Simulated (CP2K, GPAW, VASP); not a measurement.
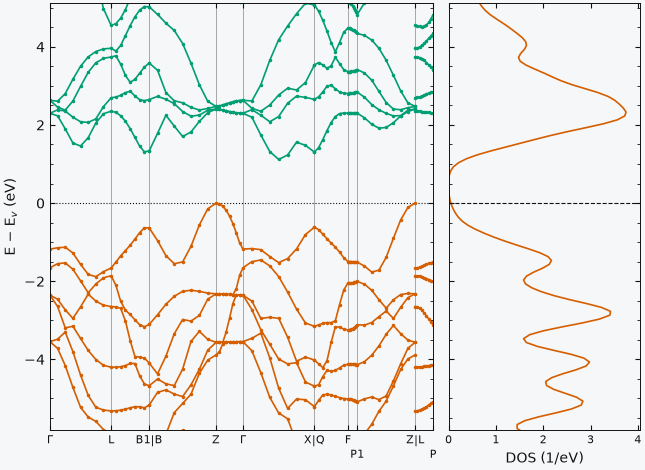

Band structure and density of states. Energies are counted from the top of the valence band. The DOS curve is built from the levels of the k mesh with Gaussians 0.55 eV wide, which also blur the band edges; ripples of that width can come from the mesh.

**Which of these calculations gave it?**
A. WS$_{2}$, space group R3m (No. 160), 3 atoms in the primitive cell (a = 3.158 Å, c = 18.490 Å (hexagonal axes)); TB-mBJ
B. fcc Ag, space group Fm-3m, 1 atom in the primitive cell (cubic a = 4.085 Å); PBE
C. zincblende CdS, space group F-43m (No. 216), 2 atoms in the primitive cell (cubic a = 5.833 Å); revPBE

A. A semiconductor. The gap along this path is 1.12 eV and indirect, from the valence-band top at Z to the conduction-band bottom between Γ and X; the smallest direct gap is 1.92 eV, at X. The top valence level at Z is a single band, not degenerate (spin aside). The top valence band spans 1.9 eV and the lowest conduction band 1.3 eV. A rhombohedral lattice: the path Γ–L–B1|B–Z–Γ–X|Q–F–P1–Z|L–P runs through the special points of its Brillouin zone.

CP2K 2026.2; TB-mBJ, POTENTIAL_UZH W GTH-PBE-q14, S GTH-PBE-q6; TZVP-MOLOPT-PBE-GTH basis, no spin polarisation, no spin-orbit coupling, 10×10×10 k mesh.

This is a model potential without an energy functional, so only levels have meaning. The potentials were made for another functional. The basis of atomic orbitals isn't converged, which shifts gaps and empty levels. Spin-orbit coupling is left out, which matters for W. In reduced coordinates of the cell that was run, L is (0.5, 0, 0), B1 is (0.5, 0.181, −0.181), B is (0.819, 0.5, 0.181), Z is (0.5, 0.5, 0.5), X is (0.341, 0, −0.341), Q is (0.659, 0.341, 0), F is (0.5, 0.5, 0), P1 is (0.659, 0.659, 0.181) and P is (0.819, 0.341, 0.341).

Wall time: revPBE band structure in GPAW (2 atoms), 61 s on one thread of Arm Neoverse V1. The hosts were shared with other jobs.
